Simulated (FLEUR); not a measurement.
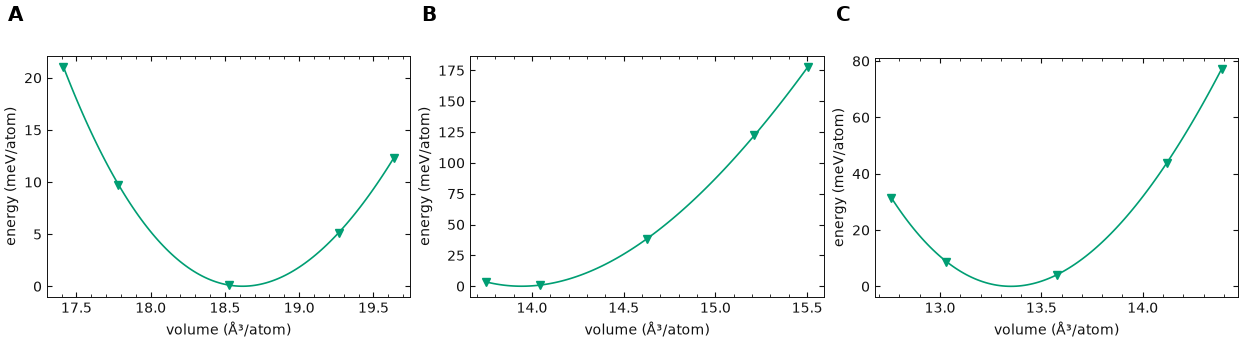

Each panel shows the energy against volume for one of these solids: Ge, I4_1/amd (No. 141); Ir, P6_3/mmc (No. 194); Ru, P6_3/mmc (No. 194).

Method: all-electron LAPW DFT, no spin polarisation; energies at scaled volumes of the given cell, shape and fractions fixed, counted from the fit's minimum, third-order Birch-Murnaghan fit (FLEUR MaX-R8.1 (later development tree)). Level: SCAN.

> Match the panels to the solids.

A is Ge (energy from 0.12 meV/atom to 21.06 meV/atom, V0 18.62 Å³/atom, B0 77.3 GPa); B is Ir (energy from 1 meV/atom to 178 meV/atom, V0 13.94 Å³/atom, B0 406 GPa); C is Ru (energy from 4.04 meV/atom to 77.17 meV/atom, V0 13.35 Å³/atom, B0 354 GPa).

For Ge, limits of the calculation: the atomic fractions, and in a volume scan the shape, are frozen while scaling, which makes layered, chain and framework solids too stiff.

For Ir, limits of the calculation: the atomic fractions, and in a volume scan the shape, are frozen while scaling, which makes layered, chain and framework solids too stiff.

For Ru, limits of the calculation: the atomic fractions, and in a volume scan the shape, are frozen while scaling, which makes layered, chain and framework solids too stiff.
